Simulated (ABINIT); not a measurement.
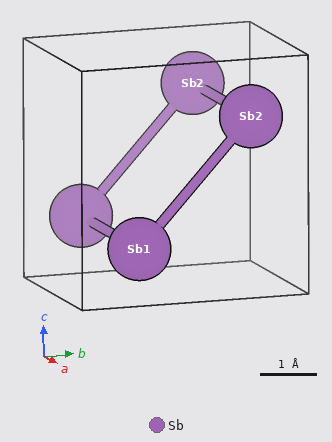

**Figure 1.** The structure (ball-and-stick view of the cell of the calculation, seen slightly off an axis; atoms are numbered from 1 in the order of the input). An atom can appear more than once, as a periodic image. Near neighbours in the periodic cell (some may lie outside the picture): Sb has 6 Sb at 3.04 to 3.15 Å.

# Electronic-structure run of Sb

Sb (P2₁/m, 2 atoms in the cell), computed with Kohn-Sham DFT of a periodic cell, PBEsol, JTH PAW PBE v2.0 (ABINIT 10.8.3).

The structure derives from a Materials Project entry. The run did not end well.

## Input file
```
# Datasets: ground state, then fixed potential
ndtset 2

# Pseudopotentials
pp_dirpath "./"
pseudos "Sb.GGA_PBE-JTH.xml"

# Structure
acell 3.122402 4.347518 4.4060238564 Angstrom
rprim
     1.0000000000     0.0000000000     0.0000000000
     0.0000000000     1.0000000000     0.0000000000
    -0.0088322263     0.0000000000     0.9999609951
ntypat 1
znucl 51
natom 2
typat 1 1
xred
     0.0113890000     0.2500000000     0.2411660000
     0.9886110000     0.7500000000     0.7588340000
chkprim 0
chksymtnons 0
tolsym 1.0e-6

# Plane-wave basis
ecut 19.0
pawecutdg 38.0
pawxcdev 0

# Exchange and correlation
ixc -116133

# Bands and occupations
occopt 3
tsmear 0.05 eV

# SCF cycle
nstep 100

# Output
iomode 3
prtwf 0
prteig 0
prtebands 0
enunit 1
prtden1 1

# Dataset 1
kptopt1 1
ngkpt1 9 6 6
nshiftk1 1
shiftk1 0.0 0.0 0.0
nband1 19
tolvrs1 1.0e-9

# Dataset 2: bands along G-Y-H-C-E-M1-A-X-H1
iscf2 -2
getden2 1
nband2 25
nbdbuf2 4
tolwfr2 1.0e-11
kptopt2 -8
ndivsm2 6
prteig2 1
prtvol2 -3
kptbounds2
     0.0000000000     0.0000000000     0.0000000000
     0.0000000000     0.0000000000     0.5000000000
    -0.4969092110     0.0000000000     0.5061930597
    -0.5000000000     0.0000000000     0.5000000000
    -0.5000000000     0.5000000000     0.5000000000
    -0.5030907890     0.5000000000     0.4938069403
    -0.5000000000     0.5000000000     0.0000000000
    -0.5000000000     0.0000000000     0.0000000000
    -0.5030907890     0.0000000000     0.4938069403
```

Hardware: 1 thread of Intel Xeon @ 2.50GHz (Skylake/Cascade Lake), 64 GiB of memory available, shared host.

Run as:
```bash
abinit run.abi > log 2>&1
```

## The program's output
```
.Version 10.8.3 of ABINIT
 DATASET    1 : space group P2_1/m (# 11); Bravais mP (primitive monocl.)
================================================================================
 Values of the parameters that define the memory need for DATASET  1.
     intxc =       0    ionmov =       0      iscf =      17    lmnmax =      18
     lnmax =       6     mgfft =      36  mpssoang =       3    mqgrid =    3001
     natom =       2  nloc_mem =       2    nspden =       1   nspinor =       1
    nsppol =       1      nsym =       4    n1xccc =       1    ntypat =       1
    occopt =       3   xclevel =       2
       mpw =        1617          nfft =       31104          nkpt =         112
 PAW method is used; the additional fine FFT grid is defined by:
   mgfftf=        48    nfftf =     82944
================================================================================
================================================================================

 DATASET    2 : space group P2_1/m (# 11); Bravais mP (primitive monocl.)
================================================================================
 Values of the parameters that define the memory need for DATASET  2.
     intxc =       0    ionmov =       0      iscf =      -2    lmnmax =      18
     lnmax =       6     mgfft =      36  mpssoang =       3    mqgrid =    3001
     natom =       2  nloc_mem =       2    nspden =       1   nspinor =       1
    nsppol =       1      nsym =       4    n1xccc =       1    ntypat =       1
    occopt =       3   xclevel =       2
       mpw =        1632          nfft =       31104          nkpt =        2540
 PAW method is used; the additional fine FFT grid is defined by:
   mgfftf=        48    nfftf =     82944
================================================================================
================================================================================

--------------------------------------------------------------------------------
------------- Echo of variables that govern the present computation ------------
--------------------------------------------------------------------------------
 -outvars: echo values of preprocessed input variables --------
            acell      5.9004846350E+00  8.2156183475E+00  8.3261783928E+00 Bohr
              amu      1.21753000E+02
          chkprim           0
      chksymtnons           0
             ecut      1.90000000E+01 Hartree
           enunit           1
           getden1          0
           getden2          1
             iscf1         17
             iscf2         -2
              ixc     -116133
           jdtset        1    2
           kptopt1          1
           kptopt2         -8
         kptrlatt        9    0    0      0    6    0      0    0    6
          kptrlen1     4.92937101E+01
          kptrlen2     3.00000000E+01
            natom           2
            nband1         19
            nband2         25
           nbdbuf1          0
           nbdbuf2          4
           ndtset           2
           ndivsm1          0
           ndivsm2          6
            ngfft          24      36      36
          ngfftdg          36      48      48
             nkpt1        112
             nkpt2       2540
            nstep         100
             nsym           4
           ntypat           1
           occopt           3
        pawecutdg      3.80000000E+01 Hartree
         pawxcdev           0
        prtebands           0
           prteig1          0
           prteig2          1
           prtvol1          0
           prtvol2         -3
            prtwf           0
            rprim      1.0000000000E+00  0.0000000000E+00  0.0000000000E+00
                       0.0000000000E+00  1.0000000000E+00  0.0000000000E+00
                      -8.8322263000E-03  0.0000000000E+00  9.9996099510E-01
           shiftk1     0.00000000E+00  0.00000000E+00  0.00000000E+00
           shiftk2     5.00000000E-01  5.00000000E-01  5.00000000E-01
          spgroup          11
           tolsym      1.00000000E-06
           tolvrs1     1.00000000E-09
           tolvrs2     0.00000000E+00
           tolwfr1     0.00000000E+00
           tolwfr2     1.00000000E-11
           tsmear      1.83746611E-03 Hartree
            typat      1  1
           useylm           1
           xangst      2.6176061540E-02  1.0868795000E+00  1.0625417034E+00
                       3.0573109387E+00  3.2606385000E+00  3.3433102965E+00
            xcart      4.9465587366E-02  2.0539045869E+00  2.0079128168E+00
                       5.7774803558E+00  6.1617137606E+00  6.3179408143E+00
             xred      1.1389000000E-02  2.5000000000E-01  2.4116600000E-01
                       9.8861100000E-01  7.5000000000E-01  7.5883400000E-01
            znucl       51.00000

================================================================================

 chkinp: Checking input parameters for consistency, jdtset=   1.

 chkinp: Checking input parameters for consistency, jdtset=   2.

================================================================================
== DATASET  1 ==================================================================

--- !DatasetInfo
iteration_state: {dtset: 1, }
dimensions: {natom: 2, nkpt: 112, mband: 19, nsppol: 1, nspinor: 1, nspden: 1, mpw: 1617, }
cutoff_energies: {ecut:  19.0, pawecutdg:  38.0, }
electrons: {nelect:   3.00000000E+01, charge:   0.00000000E+00, occopt:   3.00000000E+00, tsmear:   1.83746611E-03, }
meta: {optdriver: 0, ionmov: 0, optcell: 0, iscf: 17, paral_kgb: 0, }
...

 Real(R)+Recip(G) space primitive vectors, cartesian coordinates (Bohr,Bohr^-1):
 R(1)=  5.9004846  0.0000000  0.0000000  G(1)=  0.1694776  0.0000000  0.0014969
 R(2)=  0.0000000  8.2156183  0.0000000  G(2)=  0.0000000  0.1217194  0.0000000
 R(3)= -0.0735387  0.0000000  8.3258536  G(3)=  0.0000000  0.0000000  0.1201078
 Unit cell volume ucvol=  4.0360516E+02 bohr^3
 Angles (23,13,12)=  9.00000000E+01  9.05060559E+01  9.00000000E+01 degrees

 Coarse grid specifications (used for wave-functions):

 getcut: wavevector=  0.0000  0.0000  0.0000  ngfft=  24  36  36
         ecut(hartree)=     19.000   => boxcut(ratio)=   2.07300

 Fine grid specifications (used for densities):

 getcut: wavevector=  0.0000  0.0000  0.0000  ngfft=  36  48  48
         ecut(hartree)=     38.000   => boxcut(ratio)=   2.07757

--- Pseudopotential description ------------------------------------------------
- pspini: atom type   1  psp file is ./Sb.GGA_PBE-JTH.xml
 Pseudopotential format is: paw10
 basis_size (lnmax)=  6 (lmn_size= 18), orbitals=   0   0   1   1   2   2
 Spheres core radius: rc_sph= 2.40089151
 Shapefunction is BESSEL type: shapef(r,l)=aa(1,l)*jl(q(1,l)*r)+aa(2,l)*jl(q(2,l)*r)
 Radius for shape functions =  2.00542650
 Compensation charge density is not taken into account in XC energy/potential

   1.53505782E+03                                ecore*ucvol(ha*bohr**3)
--------------------------------------------------------------------------------

================================================================================

--- !BeginCycle
iteration_state: {dtset: 1, }
solver: {iscf: 17, nstep: 100, nline: 4, wfoptalg: 10, }
tolerances: {tolvrs: 1.00E-09, }
...

     iter   Etot(hartree)      deltaE(h)  residm     nres2
 ETOT  1  -163.94243704576    -1.639E+02 1.318E+01 9.267E-01
 ETOT  2  -165.22493769021    -1.283E+00 6.829E-02 3.302E-01
 ETOT  3  -165.22520877285    -2.711E-04 2.199E-02 9.770E-02
 ETOT  4  -165.22485293331     3.558E-04 2.448E-03 5.258E-03
 ETOT  5  -165.22483330116     1.963E-05 1.297E-03 3.556E-04
 ETOT  6  -165.22483531352    -2.012E-06 2.851E-04 1.015E-05
 ETOT  7  -165.22483535812    -4.460E-08 3.862E-04 8.473E-07
 ETOT  8  -165.22483536426    -6.139E-09 8.053E-05 4.433E-08
 ETOT  9  -165.22483536497    -7.103E-10 1.293E-04 6.511E-09
 ETOT 10  -165.22483536495     2.137E-11 3.787E-05 1.706E-10

 At SCF step   10       nres2   =  1.71E-10 < tolvrs=  1.00E-09 =>converged.

 Cartesian components of stress tensor (hartree/bohr^3)
  sigma(1 1)=  7.18780147E-05  sigma(3 2)=  0.00000000E+00
  sigma(2 2)=  9.19632954E-05  sigma(3 1)= -2.70170190E-06
  sigma(3 3)=  8.38478934E-05  sigma(2 1)=  0.00000000E+00

--- !ResultsGS
iteration_state: {dtset: 1, }
comment   : Summary of ground state results
lattice_vectors:
- [  5.9004846,   0.0000000,   0.0000000, ]
- [  0.0000000,   8.2156183,   0.0000000, ]
- [ -0.0735387,   0.0000000,   8.3258536, ]
lattice_lengths: [   5.90048,    8.21562,    8.32618, ]
lattice_angles: [ 90.000,  90.506,  90.000, ] # degrees, (23, 13, 12)
lattice_volume:   4.0360516E+02
convergence: {deltae:  2.137E-11, res2:  1.706E-10, residm:  3.787E-05, diffor: null, }
etotal    :  -1.65224835E+02
entropy   :   0.00000000E+00
fermie    :   2.46006334E-01
cartesian_stress_tensor: # hartree/bohr^3
- [  7.18780147E-05,   0.00000000E+00,  -2.70170190E-06, ]
- [  0.00000000E+00,   9.19632954E-05,   0.00000000E+00, ]
- [ -2.70170190E-06,   0.00000000E+00,   8.38478934E-05, ]
pressure_GPa:  -2.4291E+00
xred      :
- [  1.1389E-02,   2.5000E-01,   2.4117E-01, Sb]
- [  9.8861E-01,   7.5000E-01,   7.5883E-01, Sb]
cartesian_forces: # hartree/bohr
- [ -6.02686085E-04,  -0.00000000E+00,   7.08246583E-04, ]
- [  6.02686085E-04,  -0.00000000E+00,  -7.08246583E-04, ]
force_length_stats: {min:   9.29969752E-04, max:   9.29969752E-04, mean:   9.29969752E-04, }
...

 Integrated electronic density in atomic spheres:
 ------------------------------------------------
 Atom  Sphere_radius  Integrated_density
    1        2.40089         12.39855964
    2        2.40089         12.39855964

================================================================================

 ----iterations are completed or convergence reached----

 Mean square residual over all n,k,spin=   12.167E-08; max=  37.875E-06
 reduced coordinates (array xred) for    2 atoms
       0.011389000000      0.250000000000      0.241166000000
       0.988611000000      0.750000000000      0.758834000000
 rms dE/dt=  3.9976E-03; max dE/dt=  5.9411E-03; dE/dt below (all hartree)
    1       0.003556139987      0.000000000000     -0.005941078134
    2      -0.003556139987      0.000000000000      0.005941078134

 cartesian coordinates (angstrom) at end:
    1      0.02617606154035     1.08687950000000     1.06254170340308
    2      3.05731093867673     3.26063850000000     3.34331029647700

 cartesian forces (hartree/bohr) at end:
    1     -0.00060268608545    -0.00000000000000     0.00070824658333
    2      0.00060268608545    -0.00000000000000    -0.00070824658333
 frms,max,avg= 5.3691829E-04 7.0824658E-04   0.000E+00  0.000E+00  0.000E+00 h/b

 cartesian forces (eV/Angstrom) at end:
    1     -0.03099136457395    -0.00000000000000     0.03641950362261
    2      0.03099136457395    -0.00000000000000    -0.03641950362261
 frms,max,avg= 2.7609448E-02 3.6419504E-02   0.000E+00  0.000E+00  0.000E+00 e/A
 length scales=  5.900484634987  8.215618347454  8.326178392812 bohr
              =  3.122402000000  4.347518000000  4.406023856400 angstroms
 Fermi (or HOMO) energy (eV) =   6.69417   Average Vxc (eV)=  -9.42692
 Eigenvalues (   eV  ) for nkpt= 112  k points:
 kpt#   1, nband= 19, wtk=  0.00309, kpt=  0.0000  0.0000  0.0000 (reduced coord)
 -22.51859  -22.50980  -22.44282  -22.42249  -22.38371  -22.38236  -22.34143  -22.34051
 -22.33843  -22.26179   -5.82143   -0.75489    3.00087    3.13335    8.66779    9.65599
   9.88200   10.01196   13.38189
 prteigrs : prtvol=0 or 1, do not print more k-points.

--- !EnergyTerms
iteration_state     : {dtset: 1, }
comment             : Components of total free energy in Hartree
kinetic             :  8.24101632120169E+00
hartree             :  4.69616823500371E+01
xc                  : -4.68175690497116E+00
Ewald energy        : -1.08799497544696E+02
psp_core            :  3.80336519723148E+00
local_psp           : -1.42395112886446E+02
PAW spherical_terms :  3.16459425917568E+01
internal            : -1.65224360875885E+02
'-kT*entropy'       : -4.76427733985801E-04
total_energy        : -1.65224837303619E+02
total_energy_eV     : -4.49599686529816E+03
...

--- !EnergyTermsDC
iteration_state     : {dtset: 1, }
comment             : '"Double-counting" decomposition of free energy'
band_energy         : -1.59442257475290E+01
Ewald energy        : -1.08799497544696E+02
psp_core            :  3.80336519723148E+00
xc_dc               : -4.63057931736976E+01
PAW spherical_terms :  2.02179233147706E+00
internal            : -1.65224358937214E+02
'-kT*entropy'       : -4.76427733985801E-04
total_energy_dc     : -1.65224835364948E+02
total_energy_dc_eV  : -4.49599681254421E+03
...

--- !EnergyTermsWithPAWCore
iteration_state     : {dtset: 1, }
comment             : 'Components of total free energy, including PAW core contributions'
Total energy        : -1.29576067991726E+04
Total energy DC     : -1.29576067972339E+04
Total energy (eV)   : -3.52594443435835E+05
Total energy DC (eV): -3.52594443383081E+05
...

 Cartesian components of stress tensor (hartree/bohr^3)
  sigma(1 1)=  7.18780147E-05  sigma(3 2)=  0.00000000E+00
  sigma(2 2)=  9.19632954E-05  sigma(3 1)= -2.70170190E-06
  sigma(3 3)=  8.38478934E-05  sigma(2 1)=  0.00000000E+00

-Cartesian components of stress tensor (GPa)         [Pressure= -2.4291E+00 GPa]
- sigma(1 1)=  2.11472420E+00  sigma(3 2)=  0.00000000E+00
- sigma(2 2)=  2.70565356E+00  sigma(3 1)= -7.94868141E-02
- sigma(3 3)=  2.46689019E+00  sigma(2 1)=  0.00000000E+00

================================================================================
== DATASET  2 ==================================================================

--- !DatasetInfo
iteration_state: {dtset: 2, }
dimensions: {natom: 2, nkpt: 2540, mband: 25, nsppol: 1, nspinor: 1, nspden: 1, mpw: 1632, }
cutoff_energies: {ecut:  19.0, pawecutdg:  38.0, }
electrons: {nelect:   3.00000000E+01, charge:   0.00000000E+00, occopt:   3.00000000E+00, tsmear:   1.83746611E-03, }
meta: {optdriver: 0, ionmov: 0, optcell: 0, iscf: -2, paral_kgb: 0, }
...

 mkfilename : getden/=0, take file _DEN from output of DATASET   1.

 Real(R)+Recip(G) space primitive vectors, cartesian coordinates (Bohr,Bohr^-1):
 R(1)=  5.9004846  0.0000000  0.0000000  G(1)=  0.1694776  0.0000000  0.0014969
 R(2)=  0.0000000  8.2156183  0.0000000  G(2)=  0.0000000  0.1217194  0.0000000
 R(3)= -0.0735387  0.0000000  8.3258536  G(3)=  0.0000000  0.0000000  0.1201078
 Unit cell volume ucvol=  4.0360516E+02 bohr^3
 Angles (23,13,12)=  9.00000000E+01  9.05060559E+01  9.00000000E+01 degrees

 Coarse grid specifications (used for wave-functions):

 getcut: wavevector=  0.0000  0.0000  0.0000  ngfft=  24  36  36
         ecut(hartree)=     19.000   => boxcut(ratio)=   2.07300

 Fine grid specifications (used for densities):

 getcut: wavevector=  0.0000  0.0000  0.0000  ngfft=  36  48  48
         ecut(hartree)=     38.000   => boxcut(ratio)=   2.07757
--------------------------------------------------------------------------------

================================================================================
```

## Outcome

```json
{"quantity": "outcome", "value": "stopped at the time limit"}
{"quantity": "space group (tolerance 0.01 Å)", "value": "P2₁/m (11)"}
{"quantity": "electrons treated", "value": "30"}
{"quantity": "free energy", "value": "−4495.9968 eV"}
{"quantity": "Fermi energy", "value": "6.694 eV"}
{"quantity": "gap on the k-point mesh", "value": "none (metallic)"}
{"quantity": "pressure", "value": "−2.43 GPa"}
{"quantity": "largest force (length of the vector)", "value": "0.048 eV/Å"}
{"quantity": "wall time", "value": "22 min"}
{"quantity": "peak memory", "value": "2 GiB"}
```

## Diagnosis

The run was cut off by its time limit, so the output is incomplete.
